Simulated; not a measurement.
# Single-point calculation of ZrO₂

ZrO₂ (6 atoms in the cell), computed with independent-particle optics of PBE with spin-orbit coupling bands, plane waves, PAW.

The structure derives from an entry of the Crystallography Open Database. The geometry comes from this level: r2SCAN.

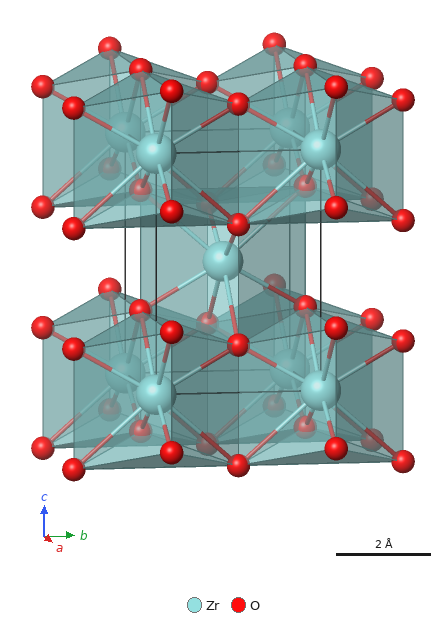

*The structure as given in the input (polyhedral view of the cell of the calculation, seen slightly off an axis; polyhedra are completed across the faces of the cell).*

The input
```yaml
crystal:
  lattice:
    - [3.6010266441, 0.0, 0.0]
    - [0.0, 3.6010266441, 0.0]
    - [0.0, 0.0, 5.227183835]
  atoms:
    - { symbol: Zr, position: [0.0, 0.0, 0.0] }
    - { symbol: Zr, position: [0.5, 0.5, 0.5] }
    - { symbol: O, position: [0.0, 0.5, 0.1969684499] }
    - { symbol: O, position: [0.0, 0.5, 0.6969684499] }
    - { symbol: O, position: [0.5, 0.0, 0.3030315501] }
    - { symbol: O, position: [0.5, 0.0, 0.8030315501] }
kpoints:
  mp_grid: { grid: [4, 4, 4] }
hamiltonian:
  xc: pbe
scf:
  occupations: { method: fixed }
  n_extra_bands: 40
magnetization:
  noncollinear: true
  spin_orbit: true
output:
  optics: { e_range: [0, 18], de: 0.05, sigma: 0.1, bands: scf }
```

Hardware: 4 threads of Intel Xeon @ 2.50GHz (Skylake/Cascade Lake), 192 GiB of memory available, shared host.

Launched with:
```bash
dft run input.yaml --threads 4 --pin off --max-ram 5529MiB --backend cpu --events-out ev --progress --plain --runs-dir out
```

Log
```
scf.n_extra_bands = 40 over 48 filled bands (N_el = 48.0): the run solves 88 bands
Engine: dft, x86_64-unknown-linux-gnu
Pseudopotentials: kind: paw_fr
Pseudopotential: Zr, paw_fr, valence charge 12, recommended cutoff 420 eV (normal), Zr.paw#standard-fr
Pseudopotential: O, paw_fr, valence charge 6, recommended cutoff 420 eV (normal), O.paw#standard-fr
Functional definition: PBE
  parameter kappa = 0.804
  parameter beta = 0.06672455060314922
  exchange = pbe_x(kappa = kappa, mu = beta*pi^2/3)
  correlation = pbe_c(beta = beta)
non-collinear run that drives no moment, with spin-orbit: no starting moment large enough to seed its density (crystal.atoms[].spin), no starting occupations that ask for one, no magnetisation constraint and no magnetic field, so the semilocal B_xc is pinned to zero
Crystal: 6 atoms, lattice volume = 67.783 Å³
Basis set: ecut = 420 eV, 1297 PW (Γ)
Bands: 88, of which v1, the nominal top of the filled ones, is band 48 counted from 1 (47 counted from 0)
Symmetry: 16 space group operations + 16 with time reversal
Magnetic group: BNS 137.508 (UNI 1168), of the structure as read, at distance tolerance 4.1e-5 Å
k-points: 18 of 64
Projection manifold: j_resolved (fully-relativistic pseudo-atomic orbitals)
Non-local potential: Zr, projectors of the file, l = 0: 3, l = 1: 4, l = 2: 4, l = 3: 4
Non-local potential: O, projectors of the file, l = 0: 2, l = 1: 4, l = 2: 2
PAW form: soft (Blöchl's): semilocal exchange-correlation on the pseudo side does not see the compensation charge
PAW one-centre angular grid: Zr, 590 points (default); XC on 64 Gauss nodes
PAW one-centre angular grid: O, 110 points (default); XC on 64 Gauss nodes
Initial density: superposition of atomic densities (chi_scale 0.1, normalization cell, long waves kept (reshape's long-wave potential 0.00 eV rms))
Initial wavefunctions: pseudopotential atomic-orbital guess
Functional: x = pbe(κ = 0.804, μ = 0.2195149727645171), c = pbe(β = 0.06672455060314922)
SCF iter   1: F=—  HF=-10649.793628 eV  |F-HF|=—  |Δ(HF+E_count)|=         —  Δρ=5.86e-2  dr2=2.17e0  dr2_m=0.00e0 (ungated)  ethr=3.10e-3  |M|=0.00e0 ∫|m|=0.00e0 μB  |m|>n=0.0e0 m-floor=0.0e0 τ_xc=0.0e0  β_m=0.30  ⟨swp⟩=4.4  Hψ=2977  notcnv=0  defer=588
preconditioner: auto → Resta (q_TF=auto, 2.576 Å⁻¹)  ε∞=2.7  [insulator: Δε(μ)=4.262 eV  Ē_g=22.797 eV  n_scr=20 (ndim 8)  ℏωp=29.9 eV  f_vac=0.000  ε∞_Penn≈2.7]
spin=Noncollinear: Resta preconditioning applied to the charge; magnetization (m_x, m_y, m_z) channels mix plain (no charge-response kernel on spin).
SCF iter   2: F=—  HF=-10649.558171 eV  |F-HF|=—  |Δ(HF+E_count)|=   2.35e-1  Δρ=3.97e-2  dr2=8.39e-1  dr2_m=0.00e0 (ungated)  ethr=3.10e-3  |M|=0.00e0 ∫|m|=0.00e0 μB  |m|>n=0.0e0 m-floor=0.0e0 τ_xc=0.0e0  β_m=0.50  ⟨swp⟩=1.6  Hψ=938  notcnv=0  defer=628
SCF iter   3: F=—  HF=-10649.528171 eV  |F-HF|=—  |Δ(HF+E_count)|=   3.00e-2  Δρ=1.45e-2  dr2=1.41e-1  dr2_m=0.00e0 (ungated)  ethr=1.75e-3  |M|=0.00e0 ∫|m|=0.00e0 μB  |m|>n=0.0e0 m-floor=0.0e0 τ_xc=0.0e0  β_m=0.56  ⟨swp⟩=3.0  Hψ=961  notcnv=0  defer=616
SCF iter   4: F=—  HF=-10649.540608 eV  |F-HF|=—  |Δ(HF+E_count)|=   1.24e-2  Δρ=3.33e-3  dr2=5.92e-3  dr2_m=0.00e0 (ungated)  ethr=2.95e-4  |M|=0.00e0 ∫|m|=0.00e0 μB  |m|>n=0.0e0 m-floor=0.0e0 τ_xc=0.0e0  β_m=0.78  ⟨swp⟩=2.4  Hψ=792  notcnv=0  defer=648
SCF iter   5: F=—  HF=-10649.544813 eV  |F-HF|=—  |Δ(HF+E_count)|=   4.20e-3  Δρ=6.01e-4  dr2=2.13e-4  dr2_m=0.00e0 (ungated)  ethr=1.23e-5  |M|=0.00e0 ∫|m|=0.00e0 μB  |m|>n=0.0e0 m-floor=0.0e0 τ_xc=0.0e0  β_m=0.89  ⟨swp⟩=2.4  Hψ=792  notcnv=0  defer=648
SCF iter   6: F=—  HF=-10649.545158 eV  |F-HF|=—  |Δ(HF+E_count)|=   3.45e-4  Δρ=1.12e-4  dr2=5.35e-6  dr2_m=0.00e0 (ungated)  ethr=4.44e-7  |M|=0.00e0 ∫|m|=0.00e0 μB  |m|>n=0.0e0 m-floor=0.0e0 τ_xc=0.0e0  β_m=0.94  ⟨swp⟩=2.1  Hψ=813  notcnv=0  defer=622
SCF iter   7: F=—  HF=-10649.545169 eV  |F-HF|=—  |Δ(HF+E_count)|=   1.14e-5  Δρ=1.47e-5  dr2=9.25e-8  dr2_m=0.00e0 (ungated)  ethr=1.12e-8  |M|=0.00e0 ∫|m|=0.00e0 μB  |m|>n=0.0e0 m-floor=0.0e0 τ_xc=0.0e0  β_m=0.97  ⟨swp⟩=2.0  Hψ=912  notcnv=0  defer=572
SCF iter   8: F=—  HF=-10649.545170 eV  |F-HF|=—  |Δ(HF+E_count)|=   3.04e-7  Δρ=2.22e-6  dr2=1.65e-9  dr2_m=0.00e0 (ungated)  ethr=1.93e-10  |M|=0.00e0 ∫|m|=0.00e0 μB  |m|>n=0.0e0 m-floor=0.0e0 τ_xc=0.0e0  β_m=0.99  ⟨swp⟩=2.2  Hψ=1200  notcnv=0  defer=572
SCF iter   9: F=—  HF=-10649.545170 eV  |F-HF|=—  |Δ(HF+E_count)|=   8.69e-9  Δρ=3.47e-7  dr2=4.75e-11  dr2_m=0.00e0 (ungated)  ethr=3.43e-12  |M|=0.00e0 ∫|m|=0.00e0 μB  |m|>n=0.0e0 m-floor=0.0e0 τ_xc=0.0e0  β_m=0.99  ⟨swp⟩=2.0  Hψ=911  notcnv=0  defer=572
SCF iter  10: F=-10649.545170 eV  HF=-10649.545170 eV  |F-HF|=3.64e-12  |Δ(HF+E_count)|=  1.62e-10  Δρ=4.05e-8  dr2=5.78e-13  dr2_m=0.00e0 (ungated)  ethr=1.00e-12  |M|=0.00e0 ∫|m|=0.00e0 μB  |m|>n=0.0e0 m-floor=0.0e0 τ_xc=0.0e0  ⟨swp⟩=12.6  Hψ=4518  notcnv=0
SCF 1 converged in 10 iterations: F = -10649.545170 eV  dr2 = 5.78e-13
  greatest PAW one-centre occupation: 0.995 electrons in one spin orbital (limit 2), on the Zr atom at site 1 (counted from 0), in its partial waves of l = 0
```

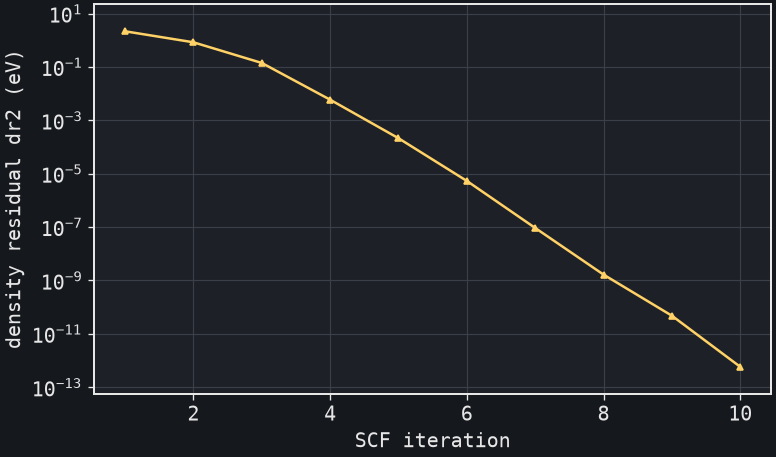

*Convergence of the self-consistent field: density residual dr2 against the SCF iteration.*

The residual falls at every step.

```
Optics k sum: 0 of 18 k-points
Optics k sum: 1 of 18 k-points
Optics k sum: 2 of 18 k-points
Optics k sum: 3 of 18 k-points
Optics k sum: 4 of 18 k-points
Optics k sum: 5 of 18 k-points
Optics k sum: 6 of 18 k-points
Optics k sum: 7 of 18 k-points
Optics k sum: 8 of 18 k-points
Optics k sum: 9 of 18 k-points
Optics k sum: 10 of 18 k-points
Optics k sum: 11 of 18 k-points
Optics k sum: 12 of 18 k-points
Optics k sum: 13 of 18 k-points
Optics k sum: 14 of 18 k-points
Optics k sum: 15 of 18 k-points
Optics k sum: 16 of 18 k-points
Optics k sum: 17 of 18 k-points
Optics k sum: 18 of 18 k-points
Optics k sum: 0 of 18 k-points
Optics k sum: 1 of 18 k-points
Optics k sum: 2 of 18 k-points
Optics k sum: 3 of 18 k-points
Optics k sum: 4 of 18 k-points
Optics k sum: 5 of 18 k-points
Optics k sum: 6 of 18 k-points
Optics k sum: 7 of 18 k-points
Optics k sum: 8 of 18 k-points
Optics k sum: 9 of 18 k-points
Optics k sum: 10 of 18 k-points
Optics k sum: 11 of 18 k-points
Optics k sum: 12 of 18 k-points
Optics k sum: 13 of 18 k-points
Optics k sum: 14 of 18 k-points
Optics k sum: 15 of 18 k-points
Optics k sum: 16 of 18 k-points
Optics k sum: 17 of 18 k-points
Optics k sum: 18 of 18 k-points
SCF converged after 10 iterations
Magnetization: |M| = 0.0000 μB,  M = (+0.0000, +0.0000, +0.0000) μB
Absolute magnetization: 0.0000 μB (∫|m|)
  site 0: m = (+0.0000, +0.0000, +0.0000) μB, |m| = 0.0000 μB  (R = 0.86 Å)
  site 1: m = (+0.0000, +0.0000, +0.0000) μB, |m| = 0.0000 μB  (R = 0.86 Å)
  site 2: m = (+0.0000, +0.0000, +0.0000) μB, |m| = 0.0000 μB  (R = 0.86 Å)
  site 3: m = (+0.0000, +0.0000, +0.0000) μB, |m| = 0.0000 μB  (R = 0.86 Å)
  site 4: m = (+0.0000, +0.0000, +0.0000) μB, |m| = 0.0000 μB  (R = 0.86 Å)
  site 5: m = (+0.0000, +0.0000, +0.0000) μB, |m| = 0.0000 μB  (R = 0.86 Å)
Free energy (F): -10649.545170 eV
Harris-Foulkes:  -10649.545170 eV  (|F-HF|=3.64e-12)
Internal energy: -10649.545170 eV  (E = F + TS)
E sigma→0 (E₀):  -10649.545170 eV
Fermi energy:    11.082745 eV
--- Per-component energies (eV) ---
  E_band       = -146.421337
  E_kinetic    = 1375.258502
  E_local      = -2353.570046  (includes V_loc(G=0)·N_el)
  E_nonlocal   = 343.146080
  E_hartree    = 777.273004
  E_xc         = -623.692005
  E_vxc        = -765.340110  (∫ρ·V_xc dr)
  E_paw        = -6539.610449  (= ΣΔE_a)
  E_vpaw       = -300.471898  (= ΣTr[D̂ρ^β])
  E_aug_tail   = 0.010113  (compensation charges beyond the density's cutoff)
  E_ewald      = -3628.360369
  E_smearing   = -0.000000  (= −TS)
  E_closure    = -0.000000  (closes the sum)
  Σ components = -10649.545170   (vs F -10649.545170, Δ=0.00e0)
--- Band table (eV; the first three rows and the last of 18) ---
  k-point 0: bands = ["-36.3123", "-36.3123", "-36.2609", "-36.2609", "-15.7080", "-15.7080", "-15.4193", "-15.4193", "-14.1463", "-14.1463", "-13.7910", "-13.7910", "-13.6616", "-13.6616", "-13.6352", "-13.6352", "-6.4323", "-6.4323", "-5.2239", "-5.2239", "-4.6042", "-4.6042", "-4.3148", "-4.3148", "6.2485", "6.2485", "6.4860", "6.4860", "6.6558", "6.6558", "6.6657", "6.6657", "8.6570", "8.6570", "8.7488", "8.7488", "9.7669", "9.7669", "9.7822", "9.7822", "10.3465", "10.3465", "10.9315", "10.9315", "10.9829", "10.9829", "10.9876", "10.9876", "15.1456", "15.1456", "15.6715", "15.6715", "16.3298", "16.3298", "16.4327", "16.4327", "17.7070", "17.7070", "17.9699", "17.9699", "19.0691", "19.0691", "19.1172", "19.1172", "20.6681", "20.6681", "20.7084", "20.7084", "21.1045", "21.1045", "24.6603", "24.6603", "24.7442", "24.7442", "25.8149", "25.8149", "26.5096", "26.5096", "26.6598", "26.6598", "27.6509", "27.6509", "28.3478", "28.3478", "28.3813", "28.3813", "28.9060", "28.9060"]
  k-point 1: bands = ["-36.3048", "-36.3048", "-36.2685", "-36.2685", "-15.6648", "-15.6648", "-15.4605", "-15.4605", "-14.0868", "-14.0868", "-13.7686", "-13.7686", "-13.7459", "-13.7459", "-13.6583", "-13.6583", "-6.1799", "-6.1799", "-5.1021", "-5.1021", "-4.9036", "-4.9036", "-4.4532", "-4.4532", "6.7166", "6.7166", "6.8320", "6.8320", "6.8339", "6.8339", "7.0389", "7.0389", "8.0993", "8.0993", "8.1501", "8.1501", "9.5316", "9.5316", "10.0881", "10.0881", "10.2264", "10.2264", "10.2374", "10.2374", "11.0168", "11.0168", "11.0262", "11.0262", "15.2953", "15.2953", "15.9025", "15.9025", "16.1278", "16.1278", "16.4382", "16.4382", "18.3674", "18.3674", "18.7793", "18.7793", "19.1644", "19.1644", "19.2146", "19.2146", "20.3055", "20.3055", "20.3508", "20.3508", "20.7820", "20.7820", "21.9786", "21.9786", "25.6613", "25.6613", "26.8700", "26.8700", "26.9342", "26.9342", "27.0106", "27.0106", "28.1051", "28.1051", "28.2107", "28.2107", "28.2320", "28.2320", "29.6009", "29.6009"]
  k-point 2: bands = ["-36.2867", "-36.2867", "-36.2867", "-36.2867", "-15.5617", "-15.5617", "-15.5617", "-15.5617", "-13.9288", "-13.9288", "-13.9288", "-13.9288", "-13.7136", "-13.7136", "-13.7136", "-13.7136", "-5.5605", "-5.5605", "-5.5605", "-5.5605", "-4.7898", "-4.7898", "-4.7898", "-4.7898", "7.2441", "7.2441", "7.2441", "7.2441", "7.4599", "7.4599", "7.4599", "7.4599", "7.9775", "7.9775", "7.9775", "7.9775", "8.4393", "8.4393", "8.4393", "8.4393", "10.5354", "10.5354", "10.5354", "10.5354", "11.0626", "11.0626", "11.0626", "11.0626", "15.6859", "15.6859", "15.6859", "15.6859", "16.3203", "16.3203", "16.3203", "16.3203", "19.4516", "19.4516", "19.4516", "19.4516", "19.6598", "19.6598", "19.6598", "19.6598", "19.8175", "19.8175", "19.8175", "19.8175", "20.1752", "20.1752", "20.1752", "20.1752", "26.0954", "26.0954", "26.0954", "26.0954", "27.5995", "27.5995", "27.5995", "27.5995", "27.6957", "27.6957", "27.6957", "27.6957", "30.9615", "30.9615", "30.9615", "30.9615"]
  k-point 17: bands = ["-36.2532", "-36.2532", "-36.2532", "-36.2532", "-15.7431", "-15.7431", "-15.7431", "-15.7431", "-14.1942", "-14.1942", "-14.1942", "-14.1942", "-13.9282", "-13.9282", "-13.9282", "-13.9282", "-4.7408", "-4.7408", "-4.7408", "-4.7408", "-4.6200", "-4.6200", "-4.6200", "-4.6200", "6.8861", "6.8861", "6.8861", "6.8861", "7.2469", "7.2469", "7.2469", "7.2469", "9.2775", "9.2775", "9.2775", "9.2775", "9.3319", "9.3319", "9.3319", "9.3319", "9.6261", "9.6261", "9.6261", "9.6261", "11.0041", "11.0041", "11.0041", "11.0041", "16.2520", "16.2520", "16.2520", "16.2520", "16.7773", "16.7773", "16.7773", "16.7773", "17.5011", "17.5011", "17.5011", "17.5011", "17.5546", "17.5546", "17.5546", "17.5546", "19.3061", "19.3061", "19.3061", "19.3061", "24.1311", "24.1311", "24.1311", "24.1311", "27.0493", "27.0493", "27.0493", "27.0493", "27.2203", "27.2203", "27.2203", "27.2203", "27.3614", "27.3614", "27.3614", "27.3614", "31.5382", "31.5382", "31.5382", "31.5382"]
```

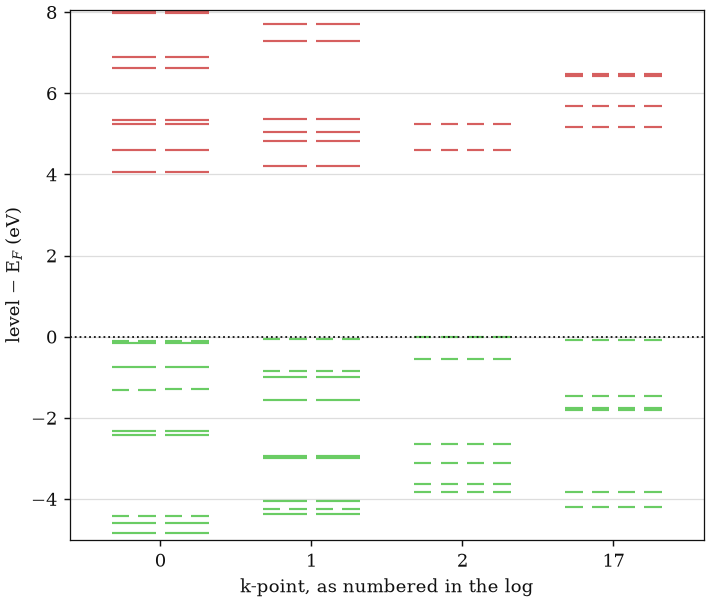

*Kohn–Sham levels near the Fermi level (dotted) at the few k-points that the log prints; levels within 0.02 eV of each other stand side by side.*

Among these points the highest filled and lowest empty levels are 4.08 eV apart; the gap on the full mesh, 4.06 eV, has an edge at a point that isn't printed.

Summary

```tsv
quantity	value
outcome	converged
space group (tolerance 0.01 Å)	P4₂/nmc (137)
electrons treated	48
free energy	−10649.5452 eV
Fermi energy	11.083 eV
gap on the k-point mesh	4.06 eV
net moment of the cell	0.00 μB
integrated absolute moment	0.00 μB
wall time	2.8 min (CPU time 6.2 min)
peak memory	1.5 GiB
```
